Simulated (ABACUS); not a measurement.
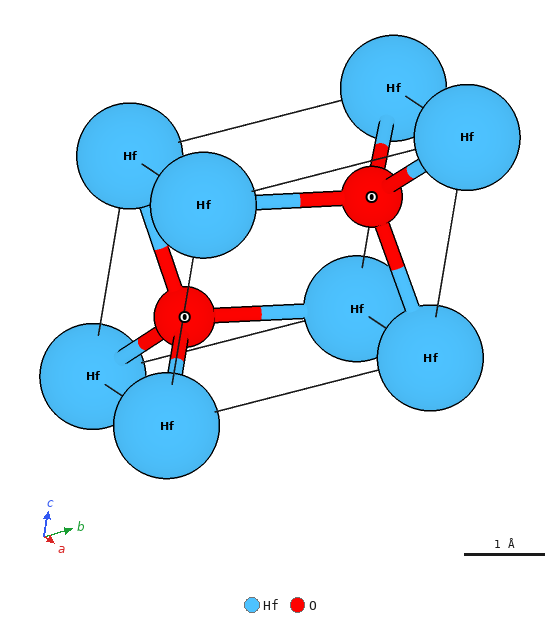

*The input geometry (ball-and-stick view of the cell of the calculation, seen slightly off an axis). An atom can appear more than once, as a periodic image.*

Near neighbours in the periodic cell (some may lie outside the picture): Hf has 8 O at 2.19 to 2.24 Å; O has 4 Hf at 2.19 to 2.24 Å.

# Run report: HfO₂, converge calculation (part 1 of 2)

- system: HfO₂ (P1, 3 atoms in the cell)
- method: Kohn-Sham DFT of a periodic cell, PBE, PseudoDojo NC SR 0.5 PBE stringent, no spin polarisation (ABACUS 3.10.1)

The structure derives from an entry of the Crystallography Open Database. It belongs to a series of runs on one base structure; here: ecutwfc = 132.

## Log
```
ABACUS v3.10.1

               Atomic-orbital Based Ab-initio Computation at UStc

 ------------------------------------------------------------------------------------

 READING GENERAL INFORMATION
                           global_out_dir = OUT.HfO2/
                           global_in_card = INPUT
                               pseudo_dir = ./
                              orbital_dir =
                                    DSIZE = 4
                                    GSIZE = 1

 READING UNITCELL INFORMATION
                                    ntype = 2
                  lattice constant (Bohr) = 1.88973
              lattice constant (Angstrom) = 1

 READING ATOM TYPE 1
                               atom label = Hf
                      L=0, number of zeta = 1
                      L=1, number of zeta = 1
                      L=2, number of zeta = 1
             number of atom for this type = 1

 READING ATOM TYPE 2
                               atom label = O
                      L=0, number of zeta = 1
                      L=1, number of zeta = 1
                      L=2, number of zeta = 1
             number of atom for this type = 2

                        TOTAL ATOM NUMBER = 3
DIRECT COORDINATES
    atom                   x                   y                   z     mag                  vx                  vy                  vz
taud_Hf1            0.9975630000        0.0060050000        0.9933220000  0.0000        0.0000000000        0.0000000000        0.0000000000
taud_O1            0.7489000000        0.7484920000        0.7478830000  0.0000        0.0000000000        0.0000000000        0.0000000000
taud_O2            0.2524790000        0.2469300000        0.2463810000  0.0000        0.0000000000        0.0000000000        0.0000000000

                          Volume (Bohr^3) = 225.774
                             Volume (A^3) = 33.4562

 Lattice vectors: (Cartesian coordinate: in unit of a_0)
                   +0             +2.5575             +2.5575
              +2.5575                  +0             +2.5575
              +2.5575             +2.5575                  +0
 Reciprocal vectors: (Cartesian coordinate: in unit of 2 pi/a_0)
            -0.195503           +0.195503           +0.195503
            +0.195503           -0.195503           +0.195503
            +0.195503           +0.195503           -0.195503
 The esolver type has been set to : ksdft_pw

                PAO radial cut off (Bohr) = 7

 Read in pseudopotential file is Hf.upf
                     pseudopotential type = NC
          exchange-correlation functional = PBE
                 nonlocal core correction = 1
                        valence electrons = 26
                                     lmax = 3
                           number of zeta = 5
                     number of projectors = 8
                           L of projector = 0
                           L of projector = 0
                           L of projector = 1
                           L of projector = 1
                           L of projector = 2
                           L of projector = 2
                           L of projector = 3
                           L of projector = 3
                PAO radial cut off (Bohr) = 7

 Read in pseudopotential file is O.upf
                     pseudopotential type = NC
          exchange-correlation functional = PBE
                 nonlocal core correction = 1
                        valence electrons = 6
                                     lmax = 2
                           number of zeta = 2
                     number of projectors = 5
                           L of projector = 0
                           L of projector = 0
                           L of projector = 1
                           L of projector = 1
                           L of projector = 2
     initial pseudo atomic orbital number = 25

 SETUP THE ELECTRONS NUMBER
            electron number of element Hf = 26
      total electron number of element Hf = 26
             electron number of element O = 6
       total electron number of element O = 12
            AUTOSET number of electrons:  = 38
                           occupied bands = 19
                                   NBANDS = 23
                                   NLOCAL = 27

%%%%%%%%%%%%%%%%%%%%%%%%%%%%%%%%%%%%%%%%%%%%%%%%%%%%%%%%%%%%%%%%%%%%%%%%%%%%%%%%%%%%%%%%%%%%%%%%%%%%%%%%%%
 Warning: the number of valence electrons in pseudopotential > 4 for Hf: [Xe] 4f14 5d2 6s2
 Pseudopotentials with additional electrons can yield (more) accurate outcomes, but may be less efficient.
 If you're confident that your chosen pseudopotential is appropriate, you can safely ignore this warning.
%%%%%%%%%%%%%%%%%%%%%%%%%%%%%%%%%%%%%%%%%%%%%%%%%%%%%%%%%%%%%%%%%%%%%%%%%%%%%%%%%%%%%%%%%%%%%%%%%%%%%%%%%%

 SETUP THE PLANE WAVE BASIS
 energy cutoff for charge/potential (unit:Ry) = 528
            fft grid for charge/potential = [ 50, 50, 50 ]
                        fft grid division = [ 1, 1, 1 ]
        big fft grid for charge/potential = [ 50, 50, 50 ]
                                     nbxx = 125000
                                     nrxx = 125000

 SETUP PLANE WAVES FOR CHARGE/POTENTIAL
                    number of plane waves = 45911
                         number of sticks = 1687

 PARALLEL PW FOR CHARGE/POTENTIAL
     PROC   COLUMNS(POT)             PW
        1           1687          45911
 --------------- sum -------------------
        1           1687          45911
                            number of |g| = 419
                                  max |g| = 47.7005
                                  min |g| = 0

----------- Double Check Mixing Parameters Begin ------------
mixing_type: broyden
mixing_beta: 0.7
mixing_gg0: 1
mixing_gg0_min: 0.1
mixing_ndim: 8
----------- Double Check Mixing Parameters End ------------

 LATTICE VECTORS: (CARTESIAN COORDINATE: IN UNIT OF A0)
                   +0             +2.5575             +2.5575
              +2.5575                  +0             +2.5575
              +2.5575             +2.5575                  +0
                       right hand lattice = 1
                                   NORM_A = 3.61685
                                   NORM_B = 3.61685
                                   NORM_C = 3.61685
                           ALPHA (DEGREE) = 60
                           BETA  (DEGREE) = 60
                           GAMMA (DEGREE) = 60

 The lattice vectors have been changed (STRU_SIMPLE.cif)

(for optimal symmetric configuration:)
                             BRAVAIS TYPE = 3
                     BRAVAIS LATTICE NAME = 03. Cubic F (face-centered)
                                    ibrav = 3
                                    IBRAV = 3
                                  BRAVAIS = FACE CENTERED CUBIC
                       LATTICE CONSTANT A = 5.115
Original cell was already a primitive cell.
                        ROTATION MATRICES = 48
              PURE POINT GROUP OPERATIONS = 1
                   SPACE GROUP OPERATIONS = 1
                              POINT GROUP = C_1
               POINT GROUP IN SPACE GROUP = C_1

 SETUP K-POINTS
                                    nspin = 1
                   Input type of k points = Monkhorst-Pack(Gamma)
                                   nkstot = 216
                       right hand lattice = 1
(for reciprocal lattice: )
                             BRAVAIS TYPE = 2
                     BRAVAIS LATTICE NAME = 02. Cubic I (body-centered)
                                    ibrav = 2
                       right hand lattice = 1
(for k-lattice: )
                             BRAVAIS TYPE = 2
                     BRAVAIS LATTICE NAME = 02. Cubic I (body-centered)
                                    ibrav = 2
                       right hand lattice = 1
                        ROTATION MATRICES = 48
                               nkstot_ibz = 112
K-POINTS REDUCTION ACCORDING TO SYMMETRY
     IBZ    DIRECT_X    DIRECT_Y    DIRECT_Z  WEIGHT  ibz2bz
       1  0.00000000  0.00000000  0.00000000  0.0046       0
       2  0.16666667  0.00000000  0.00000000  0.0093       1
       3  0.33333333  0.00000000  0.00000000  0.0093       2
       4  0.50000000  0.00000000  0.00000000  0.0046       3
       5  0.00000000  0.16666667  0.00000000  0.0093       6
       6  0.16666667  0.16666667  0.00000000  0.0093       7
       7  0.33333333  0.16666667  0.00000000  0.0093       8
       8  0.50000000  0.16666667  0.00000000  0.0093       9
       9  0.33333333 -0.16666667  0.00000000  0.0093      10
      10 -0.16666667  0.16666667  0.00000000  0.0093      11
      11  0.00000000  0.33333333  0.00000000  0.0093      12
      12  0.16666667  0.33333333  0.00000000  0.0093      13
      13  0.33333333  0.33333333  0.00000000  0.0093      14
      14  0.50000000  0.33333333  0.00000000  0.0093      15
      15 -0.33333333  0.33333333  0.00000000  0.0093      16
      16 -0.16666667  0.33333333  0.00000000  0.0093      17
      17  0.00000000  0.50000000  0.00000000  0.0046      18
      18  0.16666667  0.50000000  0.00000000  0.0093      19
      19  0.33333333  0.50000000  0.00000000  0.0093      20
      20  0.50000000  0.50000000  0.00000000  0.0046      21
      21  0.00000000  0.00000000  0.16666667  0.0093      36
      22  0.16666667  0.00000000  0.16666667  0.0093      37
      23  0.33333333  0.00000000  0.16666667  0.0093      38
      24  0.50000000  0.00000000  0.16666667  0.0093      39
      25  0.33333333  0.00000000 -0.16666667  0.0093      40
      26 -0.16666667  0.00000000  0.16666667  0.0093      41
      27  0.00000000  0.16666667  0.16666667  0.0093      42
      28  0.16666667  0.16666667  0.16666667  0.0093      43
      29  0.33333333  0.16666667  0.16666667  0.0093      44
      30  0.50000000  0.16666667  0.16666667  0.0093      45
[... 82 further k points ...]

                               nkstot now = 112
[... K-POINTS DIRECT COORDINATES: 112 rows ...]

           k-point number in this process = 28
       minimum distributed K point number = 28
[... stars of the k points ...]

[... K-POINTS CARTESIAN COORDINATES: 28 rows ...]

[... K-POINTS DIRECT COORDINATES: 28 rows ...]

 SETUP PLANE WAVES FOR WAVE FUNCTIONS
     energy cutoff for wavefunc (unit:Ry) = 132
              fft grid for wave functions = [ 50, 50, 50 ]
                    number of plane waves = 6855
                         number of sticks = 475

 PARALLEL PW FOR WAVE FUNCTIONS
     PROC   COLUMNS(POT)             PW
        1            475           6855
 --------------- sum -------------------
        1            475           6855

 SETUP NONLOCAL PSEUDOPOTENTIALS IN PLANE WAVE BASIS
 Hf non-local projectors:
 projector 1 L=0
 projector 2 L=0
 projector 3 L=1
 projector 4 L=1
 projector 5 L=2
 projector 6 L=2
 projector 7 L=3
 projector 8 L=3
 O non-local projectors:
 projector 1 L=0
 projector 2 L=0
 projector 3 L=1
 projector 4 L=1
 projector 5 L=2
      TOTAL NUMBER OF NONLOCAL PROJECTORS = 58

 Init Non-Local PseudoPotential table :
 Init Non-Local-Pseudopotential done.

                                     npwx = 5817

 Make real space PAO into reciprocal space.
       max mesh points in Pseudopotential = 701
     dq(describe PAO in reciprocal space) = 0.01
                                    max q = 1383

 number of pseudo atomic orbitals for Hf is 5
WARNING: norm of atomic wavefunction # 4 of atomic type Hf is 0.996016, renormalized
WARNING: norm of atomic wavefunction # 5 of atomic type Hf is 0.993002, renormalized

 number of pseudo atomic orbitals for O is 2
WARNING: norm of atomic wavefunction # 2 of atomic type O is 0.999977, renormalized

 -------------------------------------------
 SELF-CONSISTENT
 -------------------------------------------
                                 init_chg = atomic

 PW ALGORITHM --------------- ION=   1  ELEC=   1--------------------------------

 Density error is 1.11724874622
                          Error Threshold = 0.01
----------------------------------------------------------
     Energy           Rydberg                 eV
----------------------------------------------------------
 E_KohnSham     -634.5047519133      -8632.8800340969
 E_Harris       -640.0569197440      -8708.4211528465
 E_Fermi        1.2188884990         16.5838288129
----------------------------------------------------------

 PW ALGORITHM --------------- ION=   1  ELEC=   2--------------------------------

 Density error is 1.11245038687
                          Error Threshold = 0.00294012827952
----------------------------------------------------------
     Energy           Rydberg                 eV
----------------------------------------------------------
 E_KohnSham     -634.7329636702      -8635.9850143418
 E_Harris       -629.9028544792      -8570.2680073816
 E_Fermi        1.3084302384         17.8021066774
----------------------------------------------------------

 PW ALGORITHM --------------- ION=   1  ELEC=   3--------------------------------

 Density error is 0.0178512725522
                          Error Threshold = 0.00292750101807
----------------------------------------------------------
     Energy           Rydberg                 eV
----------------------------------------------------------
 E_KohnSham     -634.9702005695      -8639.2127879481
 E_Harris       -635.8400979445      -8651.0483489228
 E_Fermi        1.2289543195         16.7207813270
----------------------------------------------------------

 PW ALGORITHM --------------- ION=   1  ELEC=   4--------------------------------

 Density error is 0.00437346744189
                          Error Threshold = 4.69770330322e-05
----------------------------------------------------------
     Energy           Rydberg                 eV
----------------------------------------------------------
 E_KohnSham     -634.9748719548      -8639.2763454057
 E_Harris       -634.4386467408      -8631.9806270836
 E_Fermi        1.2448317301         16.9368045799
----------------------------------------------------------

 PW ALGORITHM --------------- ION=   1  ELEC=   5--------------------------------

 Density error is 0.0001969021165
                          Error Threshold = 1.15091248471e-05
----------------------------------------------------------
     Energy           Rydberg                 eV
```

Hardware: 4 MPI ranks of Intel Xeon 6975P-C (Granite Rapids). The command was `OMP_NUM_THREADS=1 mpirun -np 4 abacus > log`.
